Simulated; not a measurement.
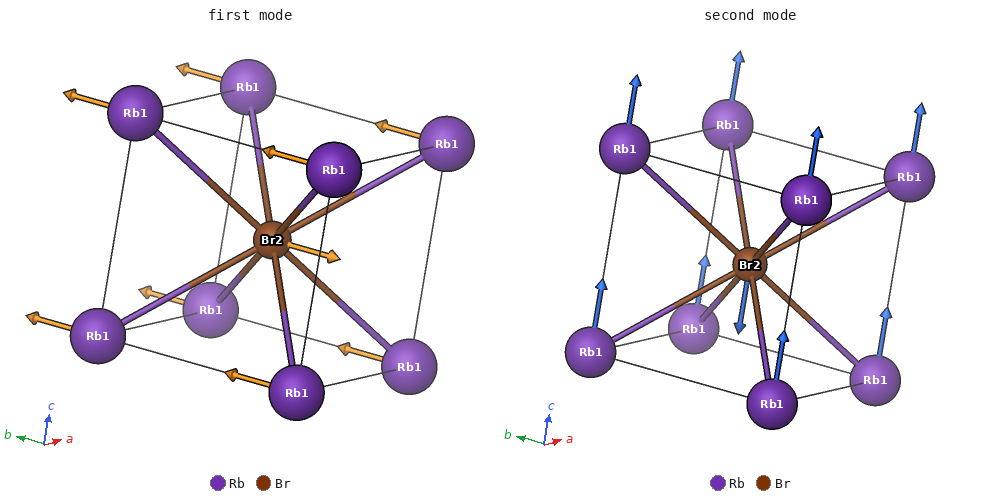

The system is RbBr (Pm-3m, No. 221; 2 atoms in the cell); the picture shows the reference structure; its two panels give the patterns of the first and the second mode as arrows. The energy is mapped over two normal modes frozen in (zone-centre modes of the 2-atom cell of this scan). First axis: amplitude of mode 5 (63 cm⁻¹), largest displacement. Second axis: amplitude of mode 6 (63 cm⁻¹), largest displacement. Nothing is relaxed (the cell and all other modes fixed). The grid has 11 × 11 points; 21 points were computed and 100 follow by symmetry. Points are written as (first, second). Energies are in eV per cell, from the lowest grid point. Method: DFT PBE, scalar-relativistic, plane waves, PAW. Settings: cutoff 420 eV, k-mesh 6×6×6, gaussian smearing 0.05 eV, no spin polarisation.

Its coordinates:

```xyz
2
Lattice="4.1929 0.0000 0.0000 0.0000 4.1929 0.0000 0.0000 0.0000 4.1929" Properties=species:S:1:pos:R:3 pbc="T T T"
Rb    0.0000    0.0000    0.0000
Br    2.0965    2.0965    2.0965
```

The input of one point:

```yaml
crystal:
  lattice:
    - [4.1929021031, 0.0, 0.0]
    - [0.0, 4.1929021031, 0.0]
    - [0.0, 0.0, 4.1929021031]
  atoms:
    - { symbol: Rb, position: [0.0, 0.0, 0.0] }
    - { symbol: Br, position: [0.5, 0.5, 0.5] }
basis:
  ecutwfc: 420
kpoints:
  mp_grid: { grid: [6, 6, 6] }
hamiltonian:
  xc: pbe
  pseudopotentials: { kind: paw }
scf:
  occupations: { method: gaussian, width: 0.05 }
output:
  forces: true
  stress: true
  eigenvalues: true
  write_density: true
  write_potential: true
  elf: true
  volumetric_format: npy
```

Range: amplitude of mode 5 (63 cm⁻¹), largest displacement from −0.519 to 0.519 Å; amplitude of mode 6 (63 cm⁻¹), largest displacement from −0.519 to 0.519 Å.

Q: What landscape does the calculation give?

A: The lowest grid point is at (0.000 Å, 0.000 Å). It is the only kind of minimum in the scanned range. The highest grid point, (−0.519 Å, −0.519 Å), lies 1.87 eV above the lowest. The gap on the k-mesh is 3.9 eV at the lowest point and runs from 3.9 to 4.1 eV over the map.

```tsv
second ↓, first →	−0.519	−0.415	−0.311	−0.208	−0.104	0.000	0.104	0.208	0.311	0.415	0.519
0.519	1.87	1.31	0.88	0.57	0.39	0.33	0.39	0.57	0.88	1.31	1.87
0.415	1.31	0.92	0.60	0.38	0.25	0.21	0.25	0.38	0.60	0.92	1.31
0.311	0.88	0.60	0.39	0.23	0.14	0.11	0.14	0.23	0.39	0.60	0.88
0.208	0.57	0.38	0.23	0.13	0.07	0.05	0.07	0.13	0.23	0.38	0.57
0.104	0.39	0.25	0.14	0.07	0.03	0.01	0.03	0.07	0.14	0.25	0.39
0.000	0.33	0.21	0.11	0.05	0.01	0.00	0.01	0.05	0.11	0.21	0.33
−0.104	0.39	0.25	0.14	0.07	0.03	0.01	0.03	0.07	0.14	0.25	0.39
−0.208	0.57	0.38	0.23	0.13	0.07	0.05	0.07	0.13	0.23	0.38	0.57
−0.311	0.88	0.60	0.39	0.23	0.14	0.11	0.14	0.23	0.39	0.60	0.88
−0.415	1.31	0.92	0.60	0.38	0.25	0.21	0.25	0.38	0.60	0.92	1.31
−0.519	1.87	1.31	0.88	0.57	0.39	0.33	0.39	0.57	0.88	1.31	1.87
```

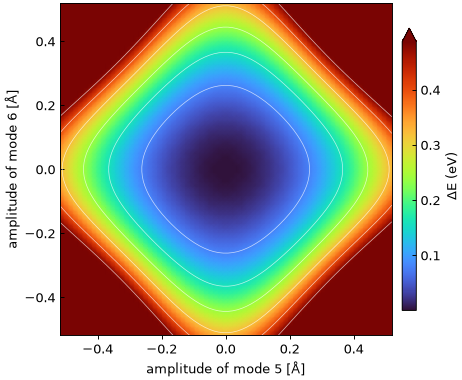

Drawn: a smooth colour map with a few white contour lines, one colour for all values above the top of the scale. Between grid points the surface is interpolated.

Time for the 21 points that were run: 3.3 min on 1 thread of Arm Neoverse N1, with other jobs on the host.
